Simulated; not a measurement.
# Ag$_{2}$O$_{3}$: what the fields show

The calculation's input:

```
crystal:
  lattice:
    - [5.0804762258, 0.0, 0.0]
    - [0.0, 5.0804762258, 0.0]
    - [0.0, 0.0, 5.0804762258]
  atoms:
    - { symbol: Ag, position: [0.25, 0.25, 0.25] }
    - { symbol: Ag, position: [0.25, 0.75, 0.75] }
    - { symbol: Ag, position: [0.75, 0.75, 0.25] }
    - { symbol: Ag, position: [0.75, 0.25, 0.75] }
    - { symbol: O, position: [0.5, 0.0, 0.0] }
    - { symbol: O, position: [0.5, 0.0, 0.5] }
    - { symbol: O, position: [0.0, 0.5, 0.0] }
    - { symbol: O, position: [0.5, 0.5, 0.0] }
    - { symbol: O, position: [0.0, 0.5, 0.5] }
    - { symbol: O, position: [0.0, 0.0, 0.5] }
basis:
  ecutwfc: 420
kpoints:
  mp_grid: { grid: [8, 8, 8] }
hamiltonian:
  xc: pbe
scf:
  occupations: { method: gaussian, width: 0.1 }
output:
  forces: true
  stress: true
  eigenvalues: true
  write_density: true
  write_potential: true
  elf: true
  volumetric_format: npy
relax:
  adjacent_minimum: "off"
  f_tol: 0.01
  max_steps: 80
  cell: { stress_tol: 0.05 }
```

Run with:

```sh
dft run input.yaml --threads 1 --pin off --max-ram 2560MiB --backend cpu --events-out ev --progress --plain --runs-dir out
```

Below, planes, directions and counts refer to the conventional cell (a = 5.08 Å, b = 5.08 Å, c = 5.08 Å, α = 90.00°, β = 90.00°, γ = 90.00°).

The fields are those of the relaxed geometry.

Space group Pn-3m; started from the database_224 prototype, which need not be the ambient phase.

The calculation used DFT PBE, scalar-relativistic, plane waves, PAW.

The density is the valence pseudo-density of a PAW calculation; it isn't the true density close to the nuclei.

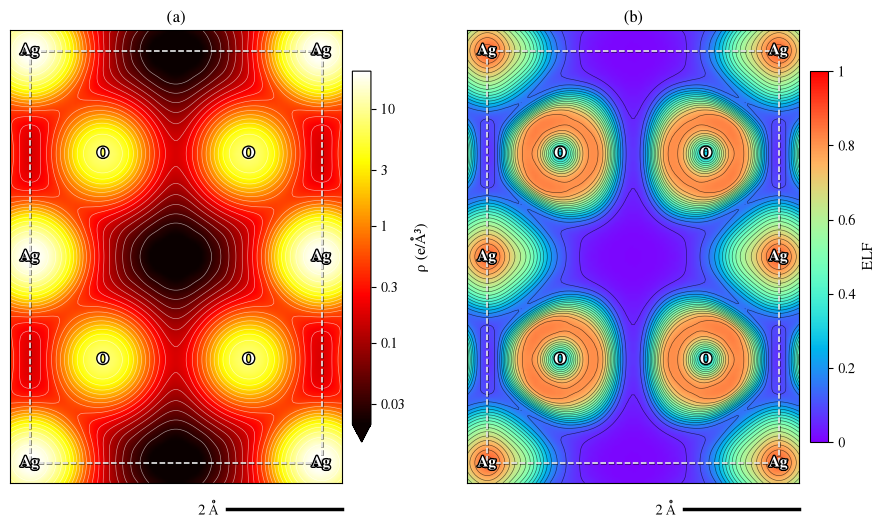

Figure 1. (a) valence electron density; (b) electron localisation function on the (101̄) plane of the conventional cell.

**Interpret the plot.**

- The section cuts through Ag and O sites.
- Ag–O (2.20 Å): ρ is about 0.52 e/Å³ halfway; the ELF peaks at about 0.85 in the valence shell of O, 0.6 Å from its nucleus, and drops to about 0.15 between the two atoms; no localised pair shows between them.
- Between the atoms the lowest density in this plane is 0.01 e/Å³.
- The features right at Ag lie inside the PAW spheres, where the map follows smoothed inner orbitals and isn't to be read closely.

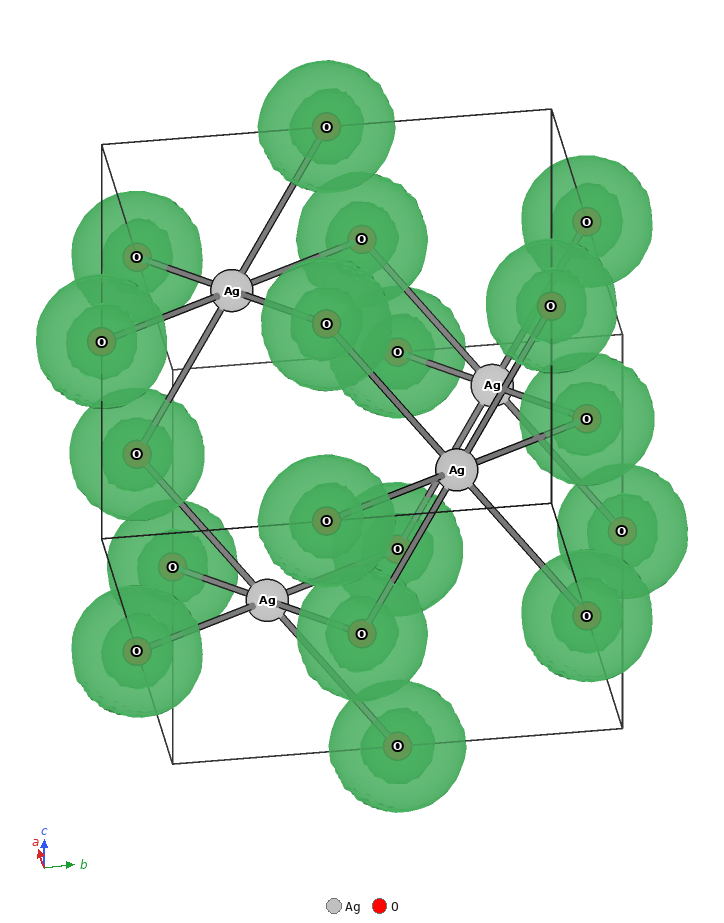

Figure 2. Isosurface of the electron localisation function at 0.75 (green), seen at an oblique angle. Only the valence region is drawn (cores and ρ < 0.01 e/Å³ removed). Sticks mark near contacts.

**What do the ELF domains correspond to?**

The surface consists of six regions wrapped around O (the valence shell of each), counted in one cell of 10 atoms. Regions shared between cells count once.

**Does the calculation make it a metal, or give it a gap?**

It has no gap at the Fermi level in this calculation.

Run time: the PBE cell relaxation behind this (10 atoms in its input) took 82 s on one thread of Intel Xeon Platinum 8259CL (Skylake/Cascade Lake), with a peak memory of 0.6 GiB. The host was shared with other jobs. The program was a development build.
